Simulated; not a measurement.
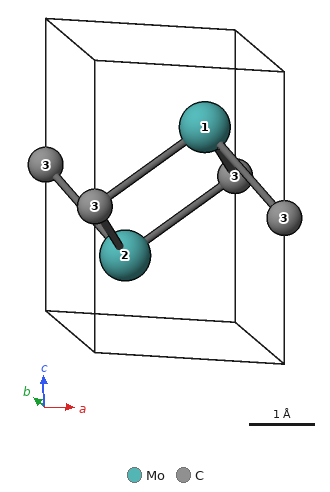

The structure (ball-and-stick view of the cell of the calculation, set on other vectors, seen slightly off an axis; atoms are numbered from 1 in the order of the input). Near neighbours in the crystal (not all of them lie inside the picture): Mo has 3 C at 2.12 Å; C has 6 Mo at 2.12 Å.

## Run report: Mo2C, single-point calculation

System: Mo2C (3 atoms in the cell).
Method: DFT PBE, scalar-relativistic, plane waves, PAW, no spin polarisation.

The structure derives from a Materials Project entry. Figures and captions count atoms from 1; the log counts them from 0 in places.

## Log
```
Warning: crystal.symmetry: narrowed to the stabiliser of the k-point mesh — unitary ops 12 → 2; excluded 10 operations that carry a point of the 12×7×15 mesh (shift [0, 0, 0]) off the mesh (the run samples exactly the mesh kpoints.mp_grid names, as under crystal.symmetry.detect: false, and its converged state has the mesh's symmetry, not the crystal's; ε∞, the Born charges and the force constants of a linear response (`dielectric:` by the response, `phonons.method: dfpt`) are averaged over those of the crystal's operations that the state keeps within a tolerance, where `mesh_tensors`, `unaveraged_element` or `gamma_mean_max_change_ev_ang2` stands beside them; a row that `dielectric.field_direction` solves alone is averaged likewise, with nothing beside; a Γ-centred mesh of equal divisions is mapped onto itself by every operation and keeps the whole group, as does a half-shifted one under kpoints.further_shifts: images)
Engine: dft, x86_64-unknown-linux-gnu
Pseudopotentials: kind: paw
Pseudopotential: Mo, paw, valence charge 14, recommended cutoff 420 eV (normal), Mo.paw
Pseudopotential: C, paw, valence charge 4, recommended cutoff 420 eV (normal), C.paw
Functional definition: PBE
  parameter kappa = 0.804
  parameter beta = 0.06672455060314922
  exchange = pbe_x(kappa = kappa, mu = beta*pi^2/3)
  correlation = pbe_c(beta = beta)
Crystal: 3 atoms, lattice volume = 37.764 Å³
Basis set: ecut = 420 eV, 735 PW (Γ), exchange–correlation on 48×80×48 points (8 copies of the dense FFT grid, shifted against one another)
Bands: 20, of which v1, the nominal top of the filled ones, is band 16 counted from 1 (15 counted from 0)
Symmetry: 2 space group operations
k-points: 631 of 1260
Non-local potential: Mo, projectors of the file, l = 0: 3, l = 1: 2, l = 2: 2, l = 3: 1
Non-local potential: C, projectors of the file, l = 0: 2, l = 1: 2, l = 2: 1
PAW form: soft (Blöchl's): semilocal exchange-correlation on the pseudo side does not see the compensation charge
PAW one-centre angular grid: Mo, 590 points (default); XC on 64 Gauss nodes
PAW one-centre angular grid: C, 110 points (default); XC on 64 Gauss nodes
Initial density: superposition of atomic densities (neutral atoms: chi_scale 0, normalization atom), corrected by the library's trained network
Initial wavefunctions: pseudopotential atomic-orbital guess
Functional: x = pbe(κ = 0.804, μ = 0.2195149727645171), c = pbe(β = 0.06672455060314922)
SCF iter   1: F=—  HF=-10163.207457 eV  |F-HF|=—  |Δ(HF+E_count)|=         —  Δρ=5.29e-3  dr2=7.06e-3  ethr=1.77e-3  ⟨swp⟩=5.1  Hψ=56855  notcnv=0
preconditioner: auto → none  [metal: Δε(μ)=0.006 eV  Ē_g=6.301 eV  σ=0.100 eV  W_gap=0.03  n_scr=8 (ndim 8)  ℏωp=24.2 eV  f_vac=0.000  D(μ)=1.48/eV (n_scr^D=8)  sad-step TF]
SCF iter   2: F=—  HF=-10163.207204 eV  |F-HF|=—  |Δ(HF+E_count)|=   2.53e-4  Δρ=2.98e-3  dr2=2.16e-3  ethr=2.21e-5  ⟨swp⟩=1.2  Hψ=18028  notcnv=0
SCF iter   3: F=—  HF=-10163.207304 eV  |F-HF|=—  |Δ(HF+E_count)|=   9.95e-5  Δρ=3.15e-4  dr2=5.95e-5  ethr=6.74e-6  ⟨swp⟩=2.0  Hψ=15965  notcnv=0
SCF iter   4: F=—  HF=-10163.207300 eV  |F-HF|=—  |Δ(HF+E_count)|=   3.95e-6  Δρ=1.44e-4  dr2=2.41e-5  ethr=1.86e-7  ⟨swp⟩=2.1  Hψ=20672  notcnv=0
SCF iter   5: F=—  HF=-10163.207294 eV  |F-HF|=—  |Δ(HF+E_count)|=   5.53e-6  Δρ=3.90e-5  dr2=7.98e-7  ethr=7.55e-8  ⟨swp⟩=2.0  Hψ=16762  notcnv=0
SCF iter   6: F=-10163.207294 eV  HF=-10163.207294 eV  |F-HF|=3.97e-8  |Δ(HF+E_count)|=   4.30e-8  Δρ=9.52e-6  dr2=5.47e-8  ethr=3.13e-10  ⟨swp⟩=10.0  Hψ=85817  notcnv=0
SCF 1 converged in 6 iterations: F = -10163.207294 eV  dr2 = 5.47e-8
  greatest PAW one-centre occupation: 0.998 electrons in one spin orbital (limit 2), on the Mo atom at site 1 (counted from 0), in its partial waves of l = 0
SCF converged after 6 iterations
Free energy (F): -10163.207294 eV
Harris-Foulkes:  -10163.207294 eV  (|F-HF|=3.97e-8)
Internal energy: -10163.199913 eV  (E = F + TS)
E sigma→0 (E₀):  -10163.203603 eV
Entropy (-TS):   -0.007381 eV (-2.460 meV/atom)
Fermi energy:    19.720849 eV
--- Per-component energies (eV) ---
  E_band       = -118.935662
  E_kinetic    = 970.881605
  E_local      = -1750.834779  (includes V_loc(G=0)·N_el)
  E_nonlocal   = 310.898131
  E_hartree    = 580.950410
  E_xc         = -415.808045
  E_vxc        = -518.681695  (∫ρ·V_xc dr)
  E_paw        = -6500.761733  (= ΣΔE_a)
  E_vpaw       = -293.098895  (= ΣTr[D̂ρ^β])
  E_aug_tail   = 0.000064  (compensation charges beyond the density's cutoff)
  E_ewald      = -3358.525566
  E_smearing   = -0.007381  (= −TS)
  E_closure    = 0.000000  (closes the sum)
  Σ components = -10163.207294   (vs F -10163.207294, Δ=0.00e0)
--- Forces (eV/Å), atoms counted from 1 ---
  atom   1  Mo     0.02983787    -0.00852124    -0.00274604
  atom   2  Mo    -0.02983787     0.00852124     0.00274604
  atom   3  C      0.00000000     0.00000000     0.00000000
  max |Σ_I F_I| component: 0.00e0 eV/Å
--- Stress (GPa, compression-positive) ---
        0.072244      -0.032174       0.017559
       -0.032173       0.109144       0.035494
        0.017559       0.035494      -0.184109
  P = ⅓ Tr σ = -0.0009 GPa (-0.009 kbar)
--- Band table (eV; the first three rows and the last of 631) ---
  k-point 0: bands = ["-41.8871", "-41.7287", "-16.4243", "-15.7346", "-15.7324", "-15.5925", "-15.5903", "-15.4388", "6.6638", "12.5167", "14.7232", "14.7245", "17.1958", "18.4108", "18.4631", "18.4638", "18.6733", "18.6748", "20.2428", "20.2432"]
  k-point 1: bands = ["-41.8813", "-41.7293", "-16.4023", "-15.7576", "-15.7399", "-15.6171", "-15.5945", "-15.4549", "6.7441", "12.6175", "14.4571", "14.7655", "17.2312", "18.1402", "18.3589", "18.3961", "18.6394", "18.8093", "20.4552", "20.5225"]
  k-point 2: bands = ["-41.8648", "-41.7309", "-16.3437", "-15.8187", "-15.7585", "-15.6950", "-15.6068", "-15.4924", "6.9487", "12.9036", "13.9983", "14.8593", "17.0664", "17.5815", "18.0627", "18.1641", "18.8682", "19.2943", "20.8742", "21.0337"]
  k-point 630: bands = ["-41.7727", "-41.7201", "-16.2870", "-16.0949", "-16.0061", "-15.9345", "-15.6897", "-15.6647", "7.7521", "12.7985", "14.3859", "14.6569", "15.0560", "16.9949", "18.2843", "20.7743", "21.2240", "22.0750", "22.2824", "22.6992"]
```

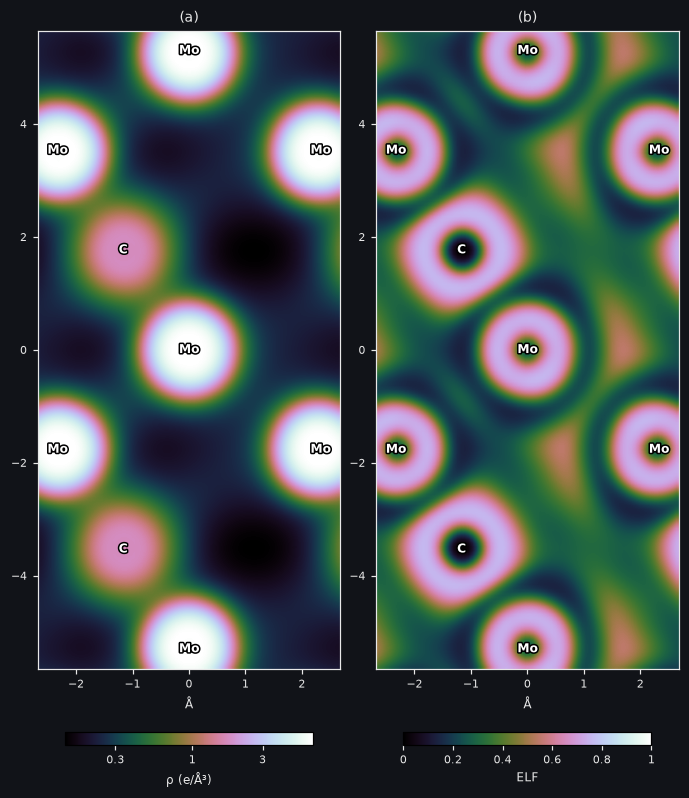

(a) valence electron density; (b) electron localisation function on the (110) plane of the conventional cell. The plane passes through Mo and C nuclei. Mo–C (2.12 Å): ρ is about 0.74 e/Å³ halfway; the ELF peaks at about 0.75 in the valence shell of C, 0.6 Å from its nucleus, and drops to about 0.25 between the two atoms. Away from the nuclei the density in this plane falls to 0.14 e/Å³ at its lowest. The strong features right at Mo lie inside the PAW spheres (semicore, d or f shells) and say nothing about bonding. In a PAW calculation such maps are meaningful between the atoms, not at the nuclei.

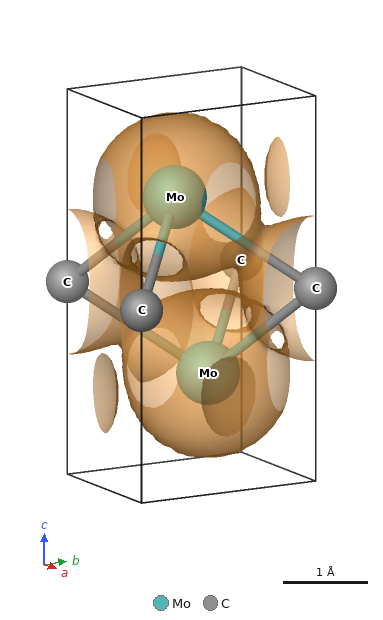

Isosurface of the valence electron density at 0.6 e/Å³ (orange), seen slightly off an axis. Sticks mark near contacts. The outline is the cell set on symmetry axes. At this value the density is joined into sheets; it holds about 75 % of the electrons treated as valence (semicore included). On the grid the lowest density along these lines, outside the cores, is 0.71 e/Å³ (Mo–C, 2.12 Å).

The run was set up as follows.

## Input file
```yaml
crystal:
  lattice:
    - [3.0593076753, 0.0, 0.0]
    - [-1.5296538377, 5.3597529488, 0.0]
    - [1.5296538377, 1.3096727883, 2.3031022072]
  atoms:
    - { symbol: Mo, position: [0.0833821304, 0.750048797, 0.5832845363] }
    - { symbol: Mo, position: [0.9166178696, 0.249951203, 0.4167154637] }
    - { symbol: C, position: [0.5, 0.5, 0.5] }
basis:
  ecutwfc: 420
kpoints:
  mp_grid: { grid: [12, 7, 15] }
hamiltonian:
  xc: pbe
scf:
  occupations: { method: gaussian, width: 0.1 }
output:
  forces: true
  stress: true
  eigenvalues: true
  write_density: true
  write_potential: true
  elf: true
  volumetric_format: npy
```

Command:
```bash
dft run input.yaml --threads 2 --pin off --max-ram 5120MiB --backend cpu --events-out ev --progress --plain --runs-dir out
```

## Results in brief

- outcome: converged
- space group (tolerance 0.01 Å): P-3m1 (164)
- electrons treated: 32
- free energy: −10163.2073 eV
- Fermi energy: 19.721 eV
- gap on the k-point mesh: none (metallic)
- pressure: 0.00 GPa
- largest force (length of the vector): 0.031 eV/Å
- hardware: 2 threads of AMD EPYC (Zen 5), 192 GiB of memory available, shared host
- wall time: 6.8 s (CPU time 13 s)
- peak memory: 0.68 GiB

## Remarks

Warnings of the run: the k-point mesh lowers the symmetry that the run can use.
